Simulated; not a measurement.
**Run report: Mo$_{6}$Si, nudged elastic band (part 2 of 2)**

Continued. System: Mo$_{6}$Si (defect cell, 7 atoms in the cell). Method: DFT with PBE, PAW plane waves, no spin polarisation; cutoff 420 eV, 3×3×3 k-mesh, Fermi–Dirac smearing of 0.05 eV. The structure derives from an entry of the Crystallography Open Database. The run did not end well.

Geometry of the input (Å; fractional positions):
```
4.8613  0.0000  0.0000
0.0000  4.8613  0.0000
0.0000  0.0000  4.8613
Mo 0.2443  0.0015  0.5027
Mo 0.5040  0.7501  -0.0062
Mo 0.7613  0.0065  0.5048
Mo 0.5041  0.2459  0.0011
Mo -0.0026  0.5015  0.7507
Mo 0.0012  0.4984  0.2517
Si 0.5009  0.4974  0.4968
```

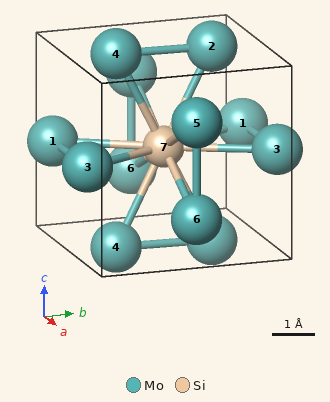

**Figure 1.** The input geometry (ball-and-stick view of the cell of the calculation, seen slightly off an axis; atoms are numbered from 1 in the order of the input).

## Log, continued
```
NEB iter  21: max|band force component| = 1.121e0 eV/Å  barrier→ = 5.5663 eV  barrier← = 5.5663 eV  CI = image 2  Δτ_max = 0.2000 Å  (20 SCF iters)
NEB image 1
SCF 76 converged in 6 iterations: F = -30370.744342 eV  dr2 = 4.15e-8
NEB image 2
SCF 77 converged in 7 iterations: F = -30365.925397 eV  dr2 = 3.49e-8
NEB image 3
SCF 78 converged in 8 iterations: F = -30369.243055 eV  dr2 = 8.30e-9
NEB iter  22: max|band force component| = 2.682e0 eV/Å  barrier→ = 4.8698 eV  barrier← = 4.8698 eV  CI = image 2  Δτ_max = 0.0996 Å  (21 SCF iters)
NEB image 1
SCF 79 converged in 6 iterations: F = -30370.573171 eV  dr2 = 4.19e-8
NEB image 2
SCF 80 converged in 7 iterations: F = -30366.208723 eV  dr2 = 1.95e-8
NEB image 3
SCF 81 converged in 7 iterations: F = -30369.744504 eV  dr2 = 8.11e-8
NEB iter  23: max|band force component| = 9.047e-1 eV/Å  barrier→ = 4.5865 eV  barrier← = 4.5865 eV  CI = image 2  Δτ_max = 0.1976 Å  (20 SCF iters)
NEB image 1
SCF 82 converged in 7 iterations: F = -30369.943245 eV  dr2 = 4.27e-8
NEB image 2
SCF 83 converged in 7 iterations: F = -30366.674571 eV  dr2 = 7.99e-8
NEB image 3
SCF 84 converged in 7 iterations: F = -30368.339926 eV  dr2 = 6.55e-8
NEB iter  24: max|band force component| = 7.547e-1 eV/Å  barrier→ = 4.1206 eV  barrier← = 4.1206 eV  CI = image 2  Δτ_max = 0.1117 Å  (21 SCF iters)
NEB image 1
SCF 85 converged in 7 iterations: F = -30369.118798 eV  dr2 = 4.30e-8
NEB image 2
SCF 86 converged in 7 iterations: F = -30366.721234 eV  dr2 = 2.09e-8
NEB image 3
SCF 87 converged in 7 iterations: F = -30368.432769 eV  dr2 = 1.40e-8
NEB iter  25: max|band force component| = 4.668e-1 eV/Å  barrier→ = 4.0740 eV  barrier← = 4.0740 eV  CI = image 2  Δτ_max = 0.1802 Å  (21 SCF iters)
NEB image 1
SCF 88 converged in 7 iterations: F = -30368.621261 eV  dr2 = 2.43e-8
NEB image 2
SCF 89 converged in 6 iterations: F = -30366.766992 eV  dr2 = 3.04e-8
NEB image 3
SCF 90 converged in 8 iterations: F = -30368.242995 eV  dr2 = 2.62e-8
NEB iter  26: max|band force component| = 9.748e-1 eV/Å  barrier→ = 4.0282 eV  barrier← = 4.0282 eV  CI = image 2  Δτ_max = 0.0948 Å  (21 SCF iters)
NEB image 1
SCF 91 converged in 7 iterations: F = -30368.309845 eV  dr2 = 2.73e-8
NEB image 2
SCF 92 converged in 7 iterations: F = -30366.808888 eV  dr2 = 2.91e-8
NEB image 3
SCF 93 converged in 7 iterations: F = -30368.867300 eV  dr2 = 1.81e-8
NEB iter  27: max|band force component| = 4.922e-1 eV/Å  barrier→ = 3.9863 eV  barrier← = 3.9863 eV  CI = image 2  Δτ_max = 0.1397 Å  (21 SCF iters)
NEB image 1
SCF 94 converged in 7 iterations: F = -30367.353013 eV  dr2 = 3.52e-8
NEB image 2
SCF 95 converged in 7 iterations: F = -30366.946935 eV  dr2 = 2.07e-8
NEB image 3
SCF 96 converged in 6 iterations: F = -30368.396078 eV  dr2 = 9.70e-8
NEB iter  28: max|band force component| = 7.842e-1 eV/Å  barrier→ = 3.8483 eV  barrier← = 3.8483 eV  CI = image 2  Δτ_max = 0.0706 Å  (20 SCF iters)
NEB image 1
SCF 97 converged in 7 iterations: F = -30367.579837 eV  dr2 = 8.37e-9
NEB image 2
SCF 98 converged in 7 iterations: F = -30367.080986 eV  dr2 = 2.41e-8
NEB image 3
SCF 99 converged in 7 iterations: F = -30368.234360 eV  dr2 = 1.41e-8
NEB iter  29: max|band force component| = 7.329e-1 eV/Å  barrier→ = 3.7142 eV  barrier← = 3.7142 eV  CI = image 2  Δτ_max = 0.0716 Å  (21 SCF iters)
NEB image 1
SCF 100 converged in 7 iterations: F = -30367.861545 eV  dr2 = 9.43e-9
NEB image 2
SCF 101 converged in 6 iterations: F = -30367.161438 eV  dr2 = 3.32e-8
NEB image 3
SCF 102 converged in 7 iterations: F = -30368.305559 eV  dr2 = 2.19e-8
NEB iter  30: max|band force component| = 5.860e-1 eV/Å  barrier→ = 3.6338 eV  barrier← = 3.6338 eV  CI = image 2  Δτ_max = 0.0717 Å  (20 SCF iters)
NEB image 1
SCF 103 converged in 7 iterations: F = -30368.121797 eV  dr2 = 1.09e-8
NEB image 2
SCF 104 converged in 6 iterations: F = -30367.269597 eV  dr2 = 4.68e-8
NEB image 3
SCF 105 converged in 7 iterations: F = -30368.296021 eV  dr2 = 4.48e-8
NEB iter  31: max|band force component| = 4.944e-1 eV/Å  barrier→ = 3.5256 eV  barrier← = 3.5256 eV  CI = image 2  Δτ_max = 0.0713 Å  (20 SCF iters)
NEB image 1
SCF 106 converged in 7 iterations: F = -30368.296537 eV  dr2 = 1.26e-8
NEB image 2
SCF 107 converged in 6 iterations: F = -30367.377910 eV  dr2 = 7.88e-8
NEB image 3
SCF 108 converged in 7 iterations: F = -30368.341140 eV  dr2 = 4.15e-8
NEB iter  32: max|band force component| = 5.310e-1 eV/Å  barrier→ = 3.4173 eV  barrier← = 3.4173 eV  CI = image 2  Δτ_max = 0.0707 Å  (20 SCF iters)
NEB image 1
SCF 109 converged in 7 iterations: F = -30368.370335 eV  dr2 = 1.42e-8
NEB image 2
SCF 110 converged in 6 iterations: F = -30367.461100 eV  dr2 = 3.85e-8
NEB image 3
SCF 111 converged in 7 iterations: F = -30368.322319 eV  dr2 = 1.20e-8
NEB iter  33: max|band force component| = 5.183e-1 eV/Å  barrier→ = 3.3341 eV  barrier← = 3.3341 eV  CI = image 2  Δτ_max = 0.1423 Å  (20 SCF iters)
NEB image 1
SCF 112 converged in 7 iterations: F = -30368.516330 eV  dr2 = 2.64e-8
NEB image 2
SCF 113 converged in 7 iterations: F = -30367.620040 eV  dr2 = 2.82e-8
NEB image 3
SCF 114 converged in 7 iterations: F = -30368.010975 eV  dr2 = 9.89e-8
NEB iter  34: max|band force component| = 6.174e-1 eV/Å  barrier→ = 3.1752 eV  barrier← = 3.1752 eV  CI = image 2  Δτ_max = 0.1390 Å  (21 SCF iters)
NEB image 1
SCF 115 converged in 7 iterations: F = -30368.907675 eV  dr2 = 6.86e-8
NEB image 2
SCF 116 converged in 8 iterations: F = -30367.847473 eV  dr2 = 7.24e-9
NEB image 3
SCF 117 converged in 8 iterations: F = -30367.911659 eV  dr2 = 6.65e-9
NEB iter  35: max|band force component| = 7.241e-1 eV/Å  barrier→ = 2.9477 eV  barrier← = 2.9477 eV  CI = image 2  Δτ_max = 0.1411 Å  (23 SCF iters)
NEB image 1
SCF 118 converged in 7 iterations: F = -30369.158931 eV  dr2 = 6.01e-8
NEB image 2
SCF 119 converged in 7 iterations: F = -30368.009956 eV  dr2 = 9.48e-8
NEB image 3
SCF 120 converged in 7 iterations: F = -30367.988915 eV  dr2 = 4.46e-8
NEB iter  36: max|band force component| = 8.333e-1 eV/Å  barrier→ = 2.8063 eV  barrier← = 2.8063 eV  CI = image 3  Δτ_max = 0.1392 Å  (21 SCF iters)
NEB image 1
SCF 121 converged in 7 iterations: F = -30369.557448 eV  dr2 = 9.58e-8
NEB image 2
SCF 122 converged in 8 iterations: F = -30368.119475 eV  dr2 = 6.06e-9
NEB image 3
SCF 123 converged in 7 iterations: F = -30367.842854 eV  dr2 = 1.86e-8
NEB iter  37: max|band force component| = 9.079e-1 eV/Å  barrier→ = 2.9524 eV  barrier← = 2.9524 eV  CI = image 3  Δτ_max = 0.0708 Å  (22 SCF iters)
NEB image 1
SCF 124 converged in 7 iterations: F = -30369.768353 eV  dr2 = 1.55e-8
NEB image 2
SCF 125 converged in 7 iterations: F = -30368.228700 eV  dr2 = 9.10e-9
NEB image 3
SCF 126 converged in 6 iterations: F = -30367.835244 eV  dr2 = 7.39e-8
NEB iter  38: max|band force component| = 1.008e0 eV/Å  barrier→ = 2.9600 eV  barrier← = 2.9600 eV  CI = image 3  Δτ_max = 0.1421 Å  (20 SCF iters)
NEB image 1
SCF 127 converged in 7 iterations: F = -30370.009288 eV  dr2 = 6.23e-8
NEB image 2
SCF 128 converged in 7 iterations: F = -30368.374653 eV  dr2 = 2.72e-8
NEB image 3
SCF 129 converged in 7 iterations: F = -30368.033259 eV  dr2 = 5.20e-8
NEB iter  39: max|band force component| = 1.081e0 eV/Å  barrier→ = 2.7620 eV  barrier← = 2.7620 eV  CI = image 3  Δτ_max = 0.0709 Å  (21 SCF iters)
NEB image 1
preconditioner: auto → Kerker (q_TF=auto, 2.610 Å⁻¹)  [metal: Δε(μ)=0.040 eV  Ē_g=4.519 eV  σ=0.050 eV  W_gap=0.20  n_scr=32 (ndim 8)  ℏωp=21.9 eV  f_vac=0.000  D(μ)=4.41/eV (n_scr^D=32)]
SCF 130 converged in 7 iterations: F = -30370.104443 eV  dr2 = 9.29e-9
NEB image 2
preconditioner: auto → Kerker (q_TF=auto, 2.610 Å⁻¹)  [metal: Δε(μ)=0.054 eV  Ē_g=4.400 eV  σ=0.050 eV  W_gap=0.26  n_scr=32 (ndim 8)  ℏωp=21.9 eV  f_vac=0.000  D(μ)=6.08/eV (n_scr^D=56)]
SCF 131 converged in 6 iterations: F = -30368.297238 eV  dr2 = 4.53e-8
NEB image 3
iter 1 solved again at ethr=3.66e-5 eV; its pass at ethr=3.10e-3 eV (dr2=3.22e-2 eV) is discarded
SCF iter   1: F=—  HF=-30368.073096 eV  |F-HF|=—  |Δ(HF+E_count)|=         —  Δρ=7.22e-3  dr2=3.24e-2  ethr=3.66e-5  ⟨swp⟩=2.0  Hψ=3288  notcnv=0
preconditioner: auto → Kerker (q_TF=auto, 2.610 Å⁻¹)  [metal: Δε(μ)=0.062 eV  Ē_g=4.432 eV  σ=0.050 eV  W_gap=0.29  n_scr=32 (ndim 8)  ℏωp=21.9 eV  f_vac=0.000  D(μ)=6.95/eV (n_scr^D=80)]
SCF iter   2: F=—  HF=-30368.069823 eV  |F-HF|=—  |Δ(HF+E_count)|=   3.27e-3  Δρ=4.26e-3  dr2=1.22e-2  ethr=3.66e-5  ⟨swp⟩=1.0  Hψ=742  notcnv=0
SCF iter   3: F=—  HF=-30368.068134 eV  |F-HF|=—  |Δ(HF+E_count)|=   1.69e-3  Δρ=4.25e-4  dr2=1.34e-4  ethr=1.39e-5  ⟨swp⟩=2.4  Hψ=1089  notcnv=0
SCF iter   4: F=—  HF=-30368.068159 eV  |F-HF|=—  |Δ(HF+E_count)|=   2.41e-5  Δρ=8.48e-5  dr2=8.04e-6  ethr=1.52e-7  ⟨swp⟩=2.9  Hψ=1540  notcnv=0
SCF iter   5: F=—  HF=-30368.068165 eV  |F-HF|=—  |Δ(HF+E_count)|=   6.80e-6  Δρ=1.83e-5  dr2=5.75e-7  ethr=9.14e-9  ⟨swp⟩=2.0  Hψ=975  notcnv=0
SCF iter   6: F=-30368.068165 eV  HF=-30368.068165 eV  |F-HF|=1.36e-8  |Δ(HF+E_count)|=   7.27e-9  Δρ=5.46e-6  dr2=5.61e-8  ethr=1.14e-10  ⟨swp⟩=4.4  Hψ=2430  notcnv=0
SCF 132 converged in 6 iterations: F = -30368.068165 eV  dr2 = 5.61e-8
NEB iter  40: max|band force component| = 1.058e0 eV/Å  barrier→ = 2.7271 eV  barrier← = 2.7271 eV  CI = image 3  Δτ_max = 0.0708 Å  (19 SCF iters)
```

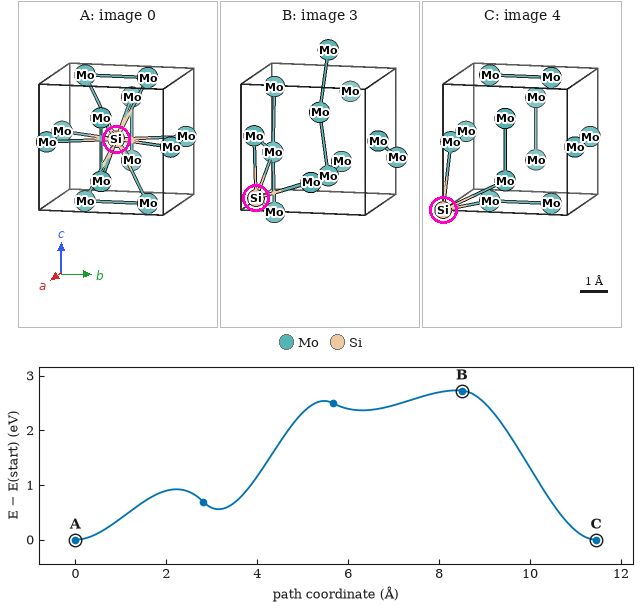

**Figure 2.** Images of the last band (counted from 0; ball-and-stick, simulation cell, seen slightly off an axis), with the moving atom and its periodic copies ringed, above the energy along the path; the line is a cubic interpolation that uses the forces. The highest image is number 3, 2.727 eV above the start and 2.727 eV above the end (the climbing image); start and end have the same energy. The path is 11.45 Å long, and Si7 moves most (4.20 Å). The band had not converged after 40 iterations.

```
Step failed. What follows is not a result of the run: it is the report of the last solve that finished, which converged after 6 SCF iterations.
Free energy (F): -30368.068165 eV
Harris-Foulkes:  -30368.068165 eV  (|F-HF|=1.36e-8)
Internal energy: -30368.010739 eV  (E = F + TS)
E sigma→0 (E₀):  -30368.039452 eV
Entropy (-TS):   -0.057426 eV (-8.204 meV/atom)
Fermi energy:    18.130287 eV
--- Per-component energies (eV) ---
  E_band       = -510.631994
  E_kinetic    = 2703.071868
  E_local      = -6103.120173  (includes V_loc(G=0)·N_el)
  E_nonlocal   = 891.739325
  E_hartree    = 2146.790859
  E_xc         = -1158.491288
  E_vxc        = -1424.068155  (∫ρ·V_xc dr)
  E_paw        = -19724.448294  (= ΣΔE_a)
  E_vpaw       = -871.842905  (= ΣTr[D̂ρ^β])
  E_aug_tail   = 0.000275  (compensation charges beyond the density's cutoff)
  E_ewald      = -9123.553312
  E_smearing   = -0.057426  (= −TS)
  E_closure    = -0.000000  (closes the sum)
  Σ components = -30368.068165   (vs F -30368.068165, Δ=0.00e0)
--- Forces (eV/Å), atoms counted from 1 ---
  atom   1  Mo    -0.30825810     0.00230624     1.02381744
  atom   2  Mo    -0.21296684    -0.57907517     0.44536551
  atom   3  Mo    -0.31337872    -0.20967283     0.25721061
  atom   4  Mo     0.15883346    -0.40609771    -0.67892489
  atom   5  Mo     0.21405725     0.79065791    -0.27058779
  atom   6  Mo     0.17932532     0.27677449    -0.47744911
  atom   7  Si     0.28240272     0.12513882    -0.29943419
  max |Σ_I F_I| component: 3.17e-5 eV/Å
--- Band table (eV; the first three rows and the last of 14) ---
  k-point 0: bands = ["-42.9886", "-42.8165", "-42.7637", "-42.4249", "-42.4088", "-42.3149", "-18.1854", "-18.0919", "-17.9601", "-17.4302", "-17.2522", "-16.9996", "-16.9243", "-16.8340", "-16.6962", "-16.6325", "-16.5768", "-16.5546", "-16.3789", "-16.2627", "-16.0252", "-15.7569", "-15.6731", "-15.5969", "8.4128", "12.9876", "13.2116", "13.3902", "13.6632", "13.7709", "13.7869", "14.2234", "14.6819", "15.0577", "15.3554", "15.6058", "15.6326", "16.1735", "16.5532", "16.9935", "17.0855", "17.3655", "17.5355", "17.9782", "18.8745", "19.1804", "19.2959", "19.5464", "19.6771", "20.2620", "20.4032", "20.7887", "21.2681"]
  k-point 1: bands = ["-42.9333", "-42.7928", "-42.7336", "-42.4978", "-42.4320", "-42.3375", "-18.1271", "-17.6545", "-17.5181", "-17.3152", "-17.2130", "-17.0819", "-16.9237", "-16.8436", "-16.7320", "-16.6453", "-16.6170", "-16.5797", "-16.3942", "-16.3081", "-16.2233", "-16.1928", "-15.9715", "-15.6715", "9.0380", "12.8021", "13.3835", "13.5891", "13.6538", "13.9731", "14.0578", "14.5668", "15.1251", "15.3794", "15.6950", "15.8892", "16.0538", "16.2348", "16.5497", "16.7782", "17.0664", "17.2039", "17.5196", "18.0245", "18.2022", "18.7253", "18.8879", "19.3467", "19.4758", "19.9320", "20.1859", "20.3660", "20.7580"]
  k-point 2: bands = ["-42.9698", "-42.8345", "-42.7606", "-42.4283", "-42.3985", "-42.3266", "-18.1727", "-18.1344", "-17.9801", "-17.3790", "-17.1721", "-16.9745", "-16.9119", "-16.8315", "-16.7085", "-16.6579", "-16.5664", "-16.4965", "-16.4641", "-16.3682", "-15.9840", "-15.7539", "-15.6816", "-15.5954", "8.7085", "12.5998", "13.2055", "13.3916", "13.6135", "13.8800", "14.0183", "14.1810", "14.4466", "14.7541", "15.1972", "15.5690", "15.9061", "16.2063", "16.4925", "16.8438", "17.0745", "17.3971", "17.9586", "18.4177", "18.6938", "18.9337", "19.3428", "19.4872", "19.9044", "20.1639", "20.6140", "20.7791", "20.9332"]
  k-point 13: bands = ["-42.8563", "-42.7866", "-42.7412", "-42.5188", "-42.4518", "-42.3795", "-17.7027", "-17.6737", "-17.4543", "-17.1936", "-17.1026", "-17.0236", "-16.9137", "-16.8606", "-16.7702", "-16.6834", "-16.6112", "-16.5348", "-16.4672", "-16.4333", "-16.2708", "-16.2086", "-16.1577", "-16.0541", "9.5764", "12.9212", "13.2360", "13.5292", "14.2078", "14.5363", "14.6482", "14.8451", "15.0638", "15.2231", "15.4855", "15.6455", "15.9549", "16.1921", "16.4323", "16.8791", "16.9140", "17.2030", "17.5638", "17.8158", "18.1977", "18.4283", "18.8042", "19.2172", "19.2834", "19.8530", "20.0636", "20.3797", "20.5652"]
End of that report.
this run last wrote the band of iteration 40 to [file]
Error: NEB band did not converge after 40 iterations: max|band force component| = 1.06e0 eV/Å (threshold 5.0e-2); raise `neb.max_iterations` in a new run, which can start from the last band evaluated (`neb.initial_path`, with `crystal.atoms` and `neb.final_atoms` set to its first and last images), add images, or start from endpoints closer to local minima. Where this run's directory can be resumed (`checkpoint.write`), a resume goes on for up to `neb.max_iterations` more; to start a new run from the last band, take its images' positions from the `neb_iteration` event of iteration 40 (`data.images[].positions_ang`), in the event stream of the run that computed that iteration (not this run's, if it was resumed behind it). With `checkpoint.write`, `steps/00-neb/state/checkpoint.json` in the run directory holds the last saved band, under `neb.evaluated.images[].positions_ang` (a band under a hybrid functional on support functions is neither saved nor resumed: `neb.initial_path` says where its path is): check the last entry of `neb.iterations` there, which is earlier than 40 if that iteration was not saved or its write failed. If the band's step has no `state` directory and holds `state.next`, a write was cut short, and the file is under `state.next` instead (behind a loss of power it can be under `state.prev`)
this run wrote the band of iteration 40 to [file] as well, whether or not its events were kept: a new run's `neb.initial_path` can list its `images[].positions_ang`
a run's events are kept only if it was started with --events-out <file>, and are in that file
```

## The last band as extended XYZ (Å, eV, eV/Å)
```
7
Lattice="4.8613 0.0000 0.0000 0.0000 4.8613 0.0000 0.0000 0.0000 4.8613" Properties=species:S:1:pos:R:3:forces:R:3 image=0 energy=-30370.79522
Mo    1.2127    0.0008    2.4317    0.0000   0.0000   0.0002
Mo    2.4398    3.6586    0.0011    0.0000   0.0001   0.0000
Mo    3.6669    0.0008    2.4317    0.0000  -0.0001  -0.0001
Mo    2.4398    1.2044    0.0011    0.0000   0.0000   0.0000
Mo    0.0092    2.4315    3.6588    0.0000   0.0000   0.0000
Mo    0.0092    2.4315    1.2046    0.0000  -0.0001  -0.0001
Si    2.4398    2.4315    2.4317    0.0001   0.0000   0.0000
7
Lattice="4.8613 0.0000 0.0000 0.0000 4.8613 0.0000 0.0000 0.0000 4.8613" Properties=species:S:1:pos:R:3:forces:R:3 image=1 energy=-30370.10444
Mo    0.6701    0.2779    1.4341    0.7068   0.9524   0.5139
Mo    3.2817    4.1714    0.3808   -0.6444  -0.9339   0.1757
Mo    3.1818   -0.7780    2.8077    0.4000   0.7054   0.4735
Mo    2.0802    1.7274   -0.7613   -0.5958  -0.5221   0.4846
Mo   -0.3687    1.7019    4.1406   -0.0942  -0.1326  -0.4217
Mo    0.8345    2.7459    1.8491   -0.6003   0.4655  -0.8346
Si    3.1402    1.7138    1.7028    0.8278  -0.5347  -0.3914
7
Lattice="4.8613 0.0000 0.0000 0.0000 4.8613 0.0000 0.0000 0.0000 4.8613" Properties=species:S:1:pos:R:3:forces:R:3 image=2 energy=-30368.29724
Mo    1.6497    1.0345    2.2135   -0.0154  -0.1902  -0.2381
Mo    2.7465    3.5230    0.5826    0.0805  -0.2115   0.0338
Mo    3.5938   -0.8787    2.9089    0.2096   0.4313   0.2954
Mo    1.7095    1.0510   -0.1965   -0.0499  -0.1178  -0.0427
Mo   -0.6488    1.4920    3.6247   -0.3861   0.5091  -0.1298
Mo    0.3029    3.5590    0.6204    0.0536  -0.2092   0.2956
Si    4.0685    1.1810    1.1933    0.1077  -0.2117  -0.2141
7
Lattice="4.8613 0.0000 0.0000 0.0000 4.8613 0.0000 0.0000 0.0000 4.8613" Properties=species:S:1:pos:R:3:forces:R:3 image=3 energy=-30368.06817
Mo    1.8463    0.5069    1.7527   -0.3083   0.0023   1.0238
Mo    2.9760    2.9542    1.1306   -0.2130  -0.5791   0.4454
Mo    4.3027    0.3732    2.7887   -0.3134  -0.2097   0.2572
Mo    1.7916    0.5518   -0.5818    0.1588  -0.4061  -0.6789
Mo   -1.6117    2.6839    3.6129    0.2141   0.7907  -0.2706
Mo    0.4869    2.8608    1.2640    0.1793   0.2768  -0.4774
Si    4.2325    0.4323    0.3730    0.2824   0.1251  -0.2994
7
Lattice="4.8613 0.0000 0.0000 0.0000 4.8613 0.0000 0.0000 0.0000 4.8613" Properties=species:S:1:pos:R:3:forces:R:3 image=4 energy=-30370.79522
Mo    1.2332    0.0060    2.4322    0.0007   0.0001   0.0000
Mo    2.4368    3.6402    0.0015   -0.0001  -0.0008   0.0000
Mo    3.6403    0.0060    2.4322   -0.0007   0.0001   0.0000
Mo    2.4368    1.2331    0.0015    0.0000   0.0007   0.0000
Mo    0.0061    2.4366    3.6357    0.0000   0.0000  -0.0008
Mo    0.0061    2.4366    1.2286    0.0000  -0.0001   0.0008
Si    4.8674    0.0060    0.0015    0.0001   0.0000   0.0000
```

## Outcome

| quantity | value |
| --- | --- |
| outcome | not converged |
| highest image above the start (band not converged) | 2.727 eV |
| highest image above the end | 2.727 eV |
| wall time | 5.3 min (CPU time 16 min) |
| peak memory | 0.78 GiB |

## What went wrong

The run did not converge: “NEB band did not converge after 40 iterations: max|band force component| = 1.06e0 eV/Å (threshold 5.0e-2); raise `neb.max_iterations` in a new run, which can start from the last band evaluated (`neb.initial_path`, with `crystal.atoms` and `neb.final_atoms` set to its first and last images), add images, or start from endpoints closer to local minima …” Its last values aren't those of a finished run.

Hardware: 4 threads of Arm Neoverse V2. The host was shared, and the program was a development build.
